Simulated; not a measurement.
The input:

```
crystal:
  lattice:
    - [0.0, 2.9632110618, 2.9632110618]
    - [2.9632110618, 0.0, 2.9632110618]
    - [2.9632110618, 2.9632110618, 0.0]
  atoms:
    - { symbol: Cd, position: [0.0, 0.0, 0.0] }
    - { symbol: S, position: [0.25, 0.25, 0.25] }
basis:
  ecutwfc: 420
kpoints:
  mp_grid: { grid: [8, 8, 8] }
  band_path:
    path:
      - [[0.0, 0.0, 0.0], [-0.5, -0.5, 0.0], [-0.375, -0.375, 0.25]]
      - [[-0.375, 0.0, 0.375], [0.0, 0.0, 0.0], [0.0, 0.0, 0.5], [-0.5, -0.25, 0.25], [-0.5, -0.5, 0.0]]
    npoints: 14
hamiltonian:
  xc: lda
scf:
  occupations: { method: gaussian, width: 0.02 }
  n_extra_bands: 6
output:
  forces: true
  stress: true
  eigenvalues: true
  populations: true
  dos: { projected: true, de: 0.02, nscf_kmesh: { grid: [12, 12, 12] } }
  bader: true
  write_density: true
  write_potential: true
  elf: true
  volumetric_format: npy
```

Launched with:
```bash
dft run input.yaml --threads 1 --pin off --max-ram 2560MiB --backend cpu --events-out ev --progress --plain --runs-dir out
```

What will the band structure and density of states look like? The path is Γ–X–U|K–Γ–L–W–X.

A semiconductor. The gap along this path is 0.76 eV and direct: both edges lie at Γ. Three bands meet at the valence-band top at Γ: it is triply degenerate (spin aside). The top valence band spans 2.1 eV and the lowest conduction band 4.3 eV. The direct gaps are 7.13 eV at W, 5.14 eV at X and 3.39 eV at L.

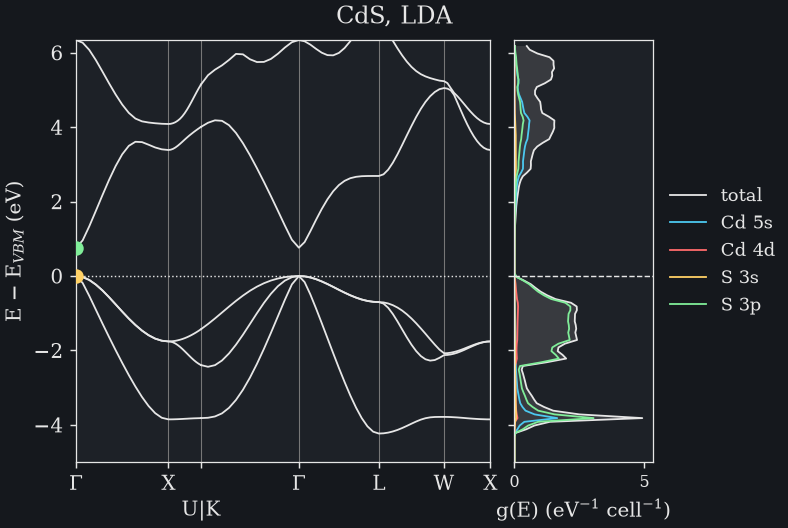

Band structure and density of states. Energies are counted from the top of the valence band. The partial curves are projected on Löwdin-orthogonalised atomic shells; they sum to less than the total at higher energies, where shells without a projector contribute.

Run time: the LDA single point behind this (2 atoms in its input) took 21 s (wall time) on one thread of Arm Neoverse V2, with a peak memory of 0.31 GiB. The host was shared, so the time is rough. The program was a development build.
